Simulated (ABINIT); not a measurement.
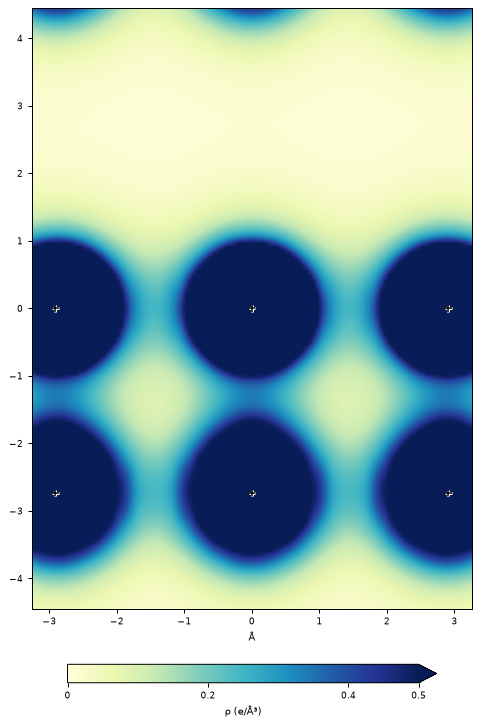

The valence electron density on a plane through atoms (crosses mark nuclei in the plane).

Computed with Kohn-Sham DFT of a periodic cell, PBE, JTH PAW PBE v2.0 (ABINIT).

Candidates:
A. Cu, a = 2.48 Å, b = 2.49 Å, c = 3.97 Å, α = 88.43°, β = 85.29°, γ = 68.96°. Space group P-1; a cell that goes back to a database of computed crystals (as listed there, or changed since), not necessarily the ambient phase; computed pressure about 8 GPa in this cell.
B. InAs, a = 4.73 Å, b = 4.73 Å, c = 2.91 Å, α = 90.00°, β = 90.00°, γ = 120.00°. Space group P-6m2; a generated structure, not necessarily the stable one.
C. SnS2, a = 3.57 Å, b = 3.57 Å, c = 5.87 Å, α = 90.00°, β = 90.00°, γ = 120.00°. Space group P-3m1; not relaxed (largest force 0.6 eV/Å); computed pressure about 8 GPa in this cell.

**Which system is this?**

Candidate B: InAs on the (110) plane of the conventional cell, which holds In and As. In–As (2.73 Å): ρ at the midpoint is about 0.34 e/Å³. In–In (2.91 Å): the density is about 0.25 e/Å³ at the midpoint.

Time and hardware: 3 timed runs behind this (PBE single point; inputs of 2 to 3 atoms) needed 52 s to 6.6 min of wall time each, on one thread of Arm Neoverse V1. Launch command: `abinit run.abi > log 2>&1`. The hosts were shared with other jobs.
